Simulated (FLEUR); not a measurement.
**W: 7 runs along one coordinate**

System: W (Fm-3m, 1 atom in the cell).
Method: Kohn-Sham DFT of a periodic cell, PBE, all-electron, no spin polarisation (FLEUR MaX-R8.1 (later development tree)).

The 7 runs differ only in the geometry, by an even scaling of the cell at fixed fractional positions. The structure derives from an entry of the Crystallography Open Database.

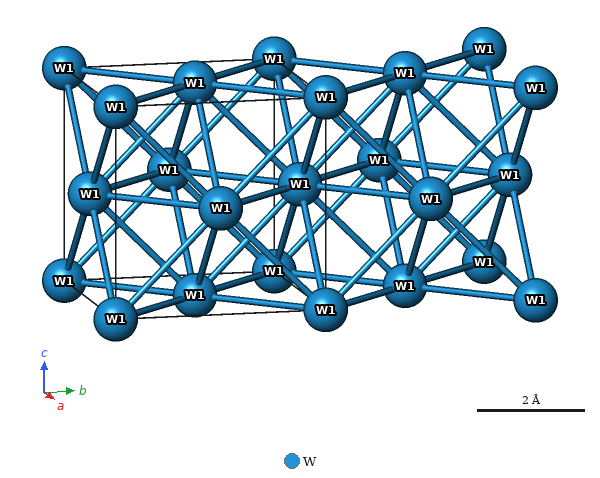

Figure 1. The structure of run 4 (ball-and-stick view of the cell 4 times as large as that of the calculation, set on its symmetry axes, repeated 1 × 2 × 1, seen slightly off an axis; atoms are numbered from 1 in the order of the input).

### Input of run 4
```
<?xml version="1.0" encoding="UTF-8" standalone="no"?>
<fleurInput fleurInputVersion="0.39">
   <comment>
      W                                                                                                   
   </comment>
   <calculationSetup>
      <cutoffs Kmax="4.1" Gmax="12.7" GmaxXC="12.7" numbands="0"/>
      <scfLoop itmax="60" minDistance="0.00001" maxIterBroyd="15" imix="Anderson" alpha="0.05" precondParam="0.0" spinf="2.0" sdNocoIR="T"/>
      <coreElectrons ctail="T" frcor="F" kcrel="0" coretail_lmax="0"/>
      <xcFunctional name="pbe" relativisticCorrections="F"/>
      <magnetism jspins="1"/>
      <soc l_soc="F" theta="0.0" phi="0.0" spav="F"/>
      <expertModes spex="0" secvar="F"/>
      <geometryOptimization l_f="T" forcealpha="1.0" forcemix="BFGS" epsdisp="0.0005" epsforce="0.0002"/>
      <ldaU l_linMix="F" mixParam="0.05" spinf="1.0"/>
   </calculationSetup>
   <cell>
      <bzIntegration valenceElectrons="28.0" mode="hist" fermiSmearingEnergy="0.00183747">
         <kPointListSelection listName="default-1"/>
         <!-- k-points included here -->
         <xi:include xmlns:xi="http://www.w3.org/2001/XInclude" href="kpts.xml"> </xi:include>
      </bzIntegration>
      <!-- symmetry operations included here -->
      <xi:include xmlns:xi="http://www.w3.org/2001/XInclude" href="sym.xml"> </xi:include>
      <bulkLattice scale="1.0">
         <bravaisMatrix>
            <row-1>    0.0000000000000000     3.8361440329379994     3.8361440329379994</row-1>
            <row-2>    3.8361440329379994     0.0000000000000000     3.8361440329379994</row-2>
            <row-3>    3.8361440329379994     3.8361440329379994     0.0000000000000000</row-3>
         </bravaisMatrix>
      </bulkLattice>
   </cell>
   <atomSpecies>
      <species name="Tungsten (W)" element="W" atomicNumber="74">
         <mtSphere radius="2.46" gridPoints="829" logIncrement="0.016"/>
         <atomicCutoffs lmax="10" lnonsphr="8"/>
         <electronConfig flipSpins="F">
            <coreConfig>(1s1/2) (2s1/2) (2p1/2) (2p3/2) (3s1/2) (3p1/2) (3p3/2) (4s1/2) (3d3/2) (3d5/2) (4p1/2) (4p3/2) (4d3/2) (4d5/2)</coreConfig>
            <valenceConfig>(5s1/2) (5p1/2) (5p3/2) (6s1/2) (4f5/2) (4f7/2) (5d3/2) (5d5/2)</valenceConfig>
            <stateOccupation state="(5d3/2)" spinUp="0.800000" spinDown="0.800000"/>
            <stateOccupation state="(5d5/2)" spinUp="1.200000" spinDown="1.200000"/>
         </electronConfig>
         <energyParameters s="6" p="6" d="5" f="4"/>
         <lo type="SCLO" l="0" n="5" eDeriv="0"/>
         <lo type="SCLO" l="1" n="5" eDeriv="0"/>
         <lo type="SCLO" l="2" n="5" eDeriv="2"/>
         <lo type="SCLO" l="3" n="4" eDeriv="2"/>
      </species>
   </atomSpecies>
   <atomGroups>
      <atomGroup species="Tungsten (W)">
         <relPos label="                   1">.0000000000 .0000000000 .0000000000</relPos>
         <force calculate="T" relaxXYZ="TTT"/>
      </atomGroup>
   </atomGroups>
   <output dos="F" band="F" slice="F">
      <checks vchk="F" cdinf="F"/>
      <bandDOS minEnergy="-.5*Htr" maxEnergy="0.5*Htr" sigma="0.015" storeEVData="T"/>
      <vacuumDOS vacdos="F" integ="F" star="F" nstars="0" locx1="0.0" locy1="0.0" locx2="0.0" locy2="0.0" nstm="0" tworkf="0.0"/>
      <unfoldingBand unfoldBand="F" supercellX="1" supercellY="1" supercellZ="1"/>
      <plotting iplot="0" polar="F">
         <plot TwoD="T" vec1="  1.0  0.0  0.0" vec2="  0.0  1.0  0.0" vec3="  0.0  0.0  1.0" zero="  0.0  0.0  0.0" file="plot"/>
      </plotting>
      <chargeDensitySlicing numkpt="0" minEigenval="0.0" maxEigenval="0.0" nnne="0" pallst="F"/>
      <specialOutput eonly="F"/>
      <moessbauerParams electricFieldGradient="T" isomerShift="T" coreHyperfine="T" valenceHyperfine="T"/>
      <magneticCircularDichroism mcd="F" energyLo="-10.0" energyUp="0.0"/>
   </output>
  <!-- We include the file relax.xml here to enable relaxations (see documentation) -->
  <xi:include xmlns:xi="http://www.w3.org/2001/XInclude" href="relax.xml"> <xi:fallback/> </xi:include>
</fleurInput>
```

Command:
```bash
inpgen -f crystal.txt -profile fastHighL; fleur_MPI
```

Run 6 has the same physical settings and fractional positions; its lattice vectors (Å) are:
```
   0.000000    2.056714    2.056714
   2.056714    0.000000    2.056714
   2.056714    2.056714    0.000000
```

### Results, with one run withheld

```tsv
run	volume per atom (Å³)	free energy per atom, from the lowest run given (meV)
1	15.727	31.80
2	16.062	8.84
3	16.396	0.00
4	16.731	3.85
5	17.065	19.02
6	17.400	?
7	17.735	78.54
```

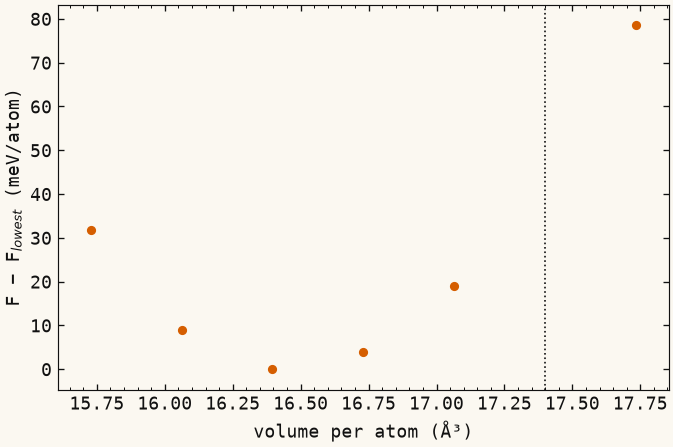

Figure 2. Free energy per atom of the runs given; the dotted line marks run 6.

Estimate the energy of run 6 from the others.

A cubic polynomial in V^(−2/3) (the Birch–Murnaghan form), fitted to the 6 runs given, misses them by at most 0.03 meV per atom. With x = V^(−2/3) − 0.15369 Å⁻², it reads F = 0.90249 − 2468.2 x + 1.4039e+06 x² + 2.6628e+06 x³ (meV per atom). At run 6 it gives 44.25 meV per atom, and the run itself gives 44.18. The fit has its minimum at 16.456 Å³ per atom, where V d²F/dV² gives 292 GPa: the bulk modulus at this level, since symmetry fixes the shape and the positions.

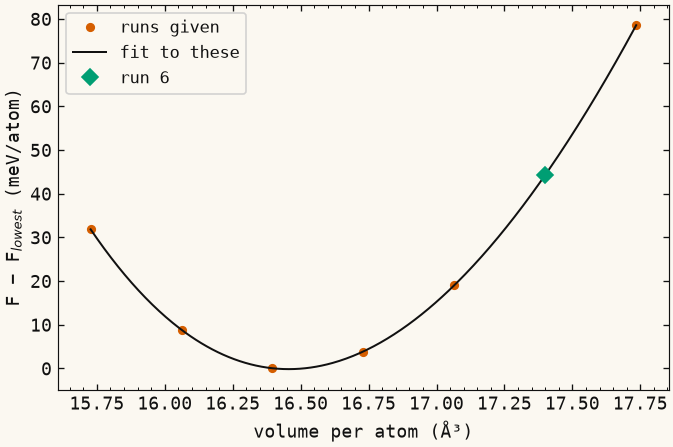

Figure 3. The fit and the withheld run.

### Output (run 6)
```
Welcome to FLEUR        (www.flapw.de)
      MaX-Release 8.1          (www.max-centre.eu)

 ========== k-point set info ==========
 Selected k-point list: default-1
 k-point list type: mesh
 11 x 11 x 11
 Number of k points: 56

 ------------Calculation Setup---------------------------
 Number of MPI-tasks      :            1
 Number of PE/node        :            1
 Number of OMP-threads    :            1
 Most efficient MPI parallelization for:
           1           2           4           7           8          14          28          56
 Additional eigenvalue parallelization possible
 Number of basis functions:          172
 Approximate size of matrices (H+S) per k-point:         0.000 GB
 --------------------------------------------------------

 Iteration:     1   Distance:      12.75938784 me/bohr^3

 Iteration:     2   Distance:      11.59761337 me/bohr^3

 Iteration:     3   Distance:       5.59648331 me/bohr^3

 Iteration:     4   Distance:       1.76611819 me/bohr^3

 Iteration:     5   Distance:       1.45779972 me/bohr^3

 Iteration:     6   Distance:       0.17652220 me/bohr^3

 Iteration:     7   Distance:       0.21612298 me/bohr^3

 Iteration:     8   Distance:       0.02209075 me/bohr^3

 Iteration:     9   Distance:       0.01266825 me/bohr^3

 Iteration:    10   Distance:       0.00173260 me/bohr^3

 Iteration:    11   Distance:       0.00036644 me/bohr^3

 Iteration:    12   Distance:       0.00003821 me/bohr^3

 Iteration:    13   Distance:       0.00000158 me/bohr^3

 ********************************************************************
 Run finished successfully
 Stop message:
   all done
 ********************************************************************
```

Notes: Spin–orbit coupling is left out, which matters for W.

Wall-clock times: PBE equation of state (6 runs), 11 to 12 s each; PBE single point, 24 s. They ran on one thread of Arm Neoverse V1. The times give a sense of scale, and aren't a controlled comparison. The hosts were shared with other jobs, which can slow a run.
